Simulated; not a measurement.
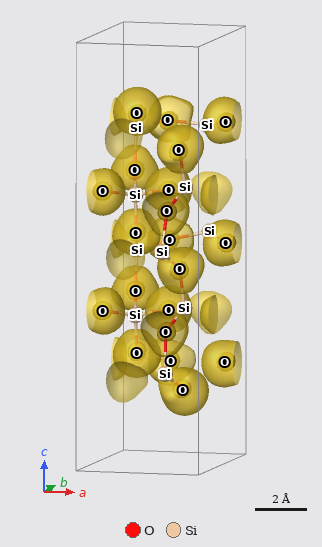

The picture shows: SiO$_{2}$ (slab). Isosurface of the ELF at 0.7 (yellow), seen slightly off an axis. Only the valence region is drawn (cores and ρ < 0.01 e/Å³ removed). Sticks mark near contacts.

The calculation used DFT PBEsol, scalar-relativistic, plane waves, PAW.

```yaml
crystal:
  lattice:
    - [5.02689, 0.00000, 0.00000]
    - [0.00000, 7.00564, 0.00000]
    - [0.00000, 0.00000, 26.54106]
  atoms:
    - { symbol: O, position: [0.79264, 0.21694, 0.29810] }
    - { symbol: Si, position: [0.19589, 0.78384, 0.32691] }
    - { symbol: O, position: [0.89390, 0.83151, 0.32069] }
    - { symbol: O, position: [0.40982, 0.93919, 0.31619] }
    - { symbol: Si, position: [0.71247, 0.03708, 0.32699] }
    - { symbol: O, position: [0.27513, 0.56986, 0.33964] }
    - { symbol: O, position: [0.71123, 0.05602, 0.38991] }
    - { symbol: Si, position: [0.29334, 0.49238, 0.39834] }
    - { symbol: O, position: [0.59269, 0.42814, 0.41091] }
    - { symbol: O, position: [0.09168, 0.31956, 0.40928] }
    - { symbol: Si, position: [0.78960, 0.24757, 0.42032] }
    - { symbol: O, position: [0.21818, 0.68941, 0.42882] }
    - { symbol: O, position: [0.77489, 0.18986, 0.47998] }
    - { symbol: Si, position: [0.20349, 0.75104, 0.48843] }
    - { symbol: O, position: [0.90523, 0.82386, 0.50070] }
    - { symbol: O, position: [0.40523, 0.92614, 0.49930] }
    - { symbol: Si, position: [0.70349, 0.99896, 0.51157] }
    - { symbol: O, position: [0.27489, 0.56014, 0.52002] }
    - { symbol: O, position: [0.71818, 0.06060, 0.57118] }
    - { symbol: Si, position: [0.28960, 0.50243, 0.57968] }
    - { symbol: O, position: [0.59168, 0.43044, 0.59072] }
    - { symbol: O, position: [0.09269, 0.32186, 0.58909] }
    - { symbol: Si, position: [0.79334, 0.25762, 0.60166] }
    - { symbol: O, position: [0.21123, 0.69398, 0.61009] }
    - { symbol: O, position: [0.77513, 0.18014, 0.66036] }
    - { symbol: Si, position: [0.21247, 0.71292, 0.67301] }
    - { symbol: O, position: [0.90983, 0.81081, 0.68381] }
    - { symbol: O, position: [0.39391, 0.91849, 0.67931] }
    - { symbol: Si, position: [0.69590, 0.96616, 0.67309] }
    - { symbol: O, position: [0.29264, 0.53305, 0.70190] }
```

Question: What do the ELF domains correspond to?

Answer: The ELF exceeds this value in 20 regions on O in which the atom's valence shell and bonds are merged, counted in one cell of 30 atoms. Counts are for one cell; the picture repeats the cell along the surface.

Values along some short contacts:
Si–O (1.53 Å): the ELF peaks at about 0.80 between the atoms (a shared but strongly polarised pair). Si–O (1.59 Å): the ELF peaks at about 0.85 between the atoms, as expected for a polar covalent bond.

Time and hardware: a run of the PBEsol relaxation behind this (30 atoms in its input) took 25 min of wall time on 4 threads of AMD EPYC (Zen 3), with a peak memory of 2.6 GiB. The command was `dft run input.yaml --threads 4 --pin off --max-ram 10240MiB --backend cpu --events-out ev --progress --plain --runs-dir out`. The host was shared, and the program was a development build.
